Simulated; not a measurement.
CoNiO$_{2}$

The calculation's input:

```
crystal:
  lattice:
    - [1.4317259546, 0.8266073653, 5.8205340966]
    - [-1.4317259546, 0.8266073653, 5.8205340966]
    - [0.0, -1.6532147306, 5.8205340966]
  atoms:
    - { symbol: Co, position: [0.5, 0.5, 0.5] }
    - { symbol: Ni, position: [0.0, 0.0, 0.0], spin: 0.9 }
    - { symbol: O, position: [0.1105789719, 0.1105789719, 0.1105789719] }
    - { symbol: O, position: [0.8894210281, 0.8894210281, 0.8894210281] }
basis:
  ecutwfc: 420
kpoints:
  mp_grid: { grid: [18, 18, 18] }
hamiltonian:
  xc: pbe
  hubbard:
    sites:
      - { species: Co, l: d, u_eff: 3.32 }
      - { species: Ni, l: d, u_eff: 6.2 }
scf:
  occupations: { method: gaussian, width: 0.1 }
output:
  forces: true
  stress: true
  eigenvalues: true
  populations: true
  write_density: true
  write_potential: true
  elf: true
  volumetric_format: npy
magnetization:
  spin_polarized: true
relax:
  adjacent_minimum: "off"
  f_tol: 0.01
  max_steps: 60
  cell: { stress_tol: 0.1 }
```

Launched as:

```sh
dft run input.yaml --threads 2 --pin off --max-ram 5120MiB --backend cpu --events-out ev --progress --plain --runs-dir out
```

Below, planes, directions and counts refer to the conventional cell (a = 2.86 Å, b = 2.86 Å, c = 17.46 Å, α = 90.00°, β = 90.00°, γ = 120.00°).

Space group R-3m; Hubbard U of 3.32 eV on Co d and 6.2 eV on Ni d only; spin-polarised.

Theory: DFT PBE+U, scalar-relativistic, plane waves, PAW.

The density is the valence pseudo-density of a PAW calculation; it isn't the true density close to the nuclei.

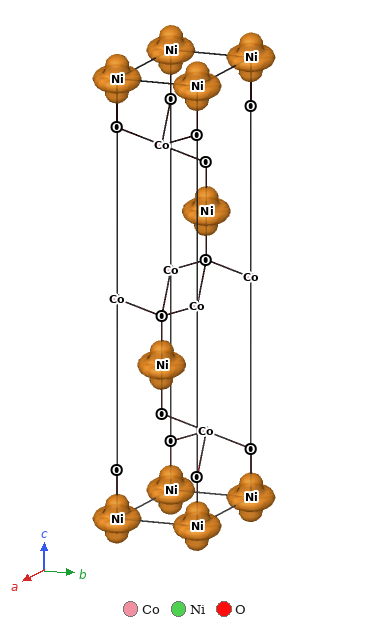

Figure 1. Isosurfaces of the spin density at +0.1 (orange) and −0.1 e/Å³ (purple), seen at an oblique angle. Sticks mark near contacts.

**Which atoms carry the moments, and with what signs?**

The largest spin moments sit on Ni: +0.8 μB (×3) in one cell of 12 atoms: parallel main moments, as the calculation's own cell holds one site of this kind. The cell of the calculation (4 atoms) carries 1.0 μB of net spin moment. Only one sign reaches the isovalue.

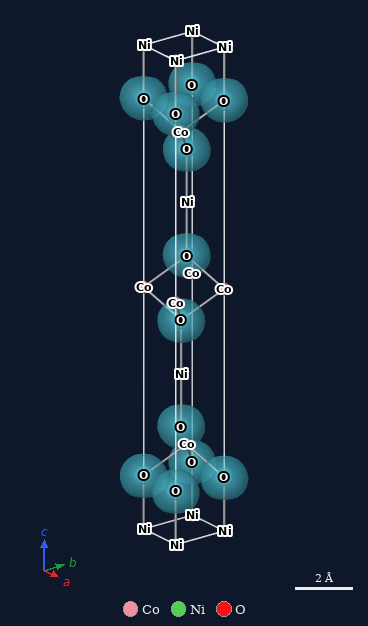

Figure 2. Isosurface of the ELF at 0.65 (cyan), seen slightly off an axis. Core shells and regions of very low density are left out. Sticks mark near contacts.

**Identify the bonds, lone pairs and shells in this picture.**

The ELF exceeds this value in six regions wrapped around O (the valence shell of each), counted in one cell of 12 atoms. Any copies at cell faces, edges or corners count once. Profiles from the grid: Co–O (1.92 Å): the ELF peaks at about 0.85 in the valence shell of O, 0.6 Å from its nucleus, and is about 0.20 at the midpoint; no shared electron pair shows on this line. Ni–O (1.93 Å): the ELF peaks at about 0.85 in the valence shell of O, 0.6 Å from its nucleus, and is about 0.20 at the midpoint (no shared electron pair shows on this line).

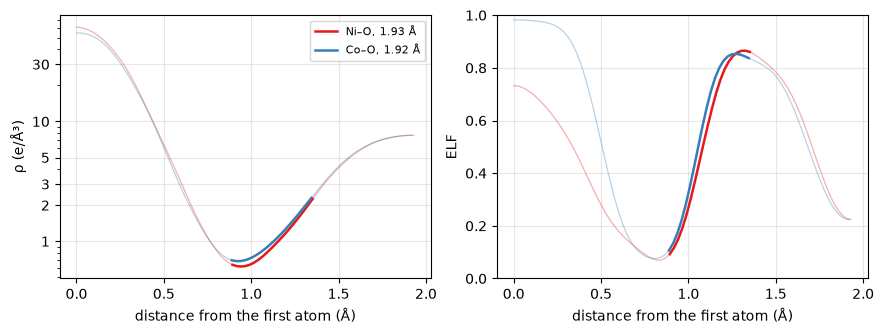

Figure 3. Valence pseudo-density and ELF along straight lines between neighbouring atoms. Thin, pale parts lie inside the atomic spheres.

**What can be read from the curves?**

Ni–O (1.93 Å): the density is about 0.62 e/Å³ at the midpoint; the ELF peaks at about 0.85 in the valence shell of O, 0.6 Å from its nucleus, and is about 0.20 at the midpoint: no shared electron pair shows on this line.
Co–O (1.92 Å): ρ is about 0.69 e/Å³ halfway; the ELF peaks at about 0.85 in the valence shell of O, 0.6 Å from its nucleus, and is about 0.20 at the midpoint; no shared electron pair shows on this line.

**Metal or insulator at this level of theory?**

It has no gap at the Fermi level in this calculation; for some compounds with open d or f shells that is a failure of the functional, or of the magnetic order tried, and not a property.

Timing: a run of the PBE+U cell relaxation behind this (4 atoms in its input) took 3 min of wall time on 2 threads of Arm Neoverse V2, with a peak memory of 1.8 GiB. The host was shared, so the time is rough. The program was a development build.
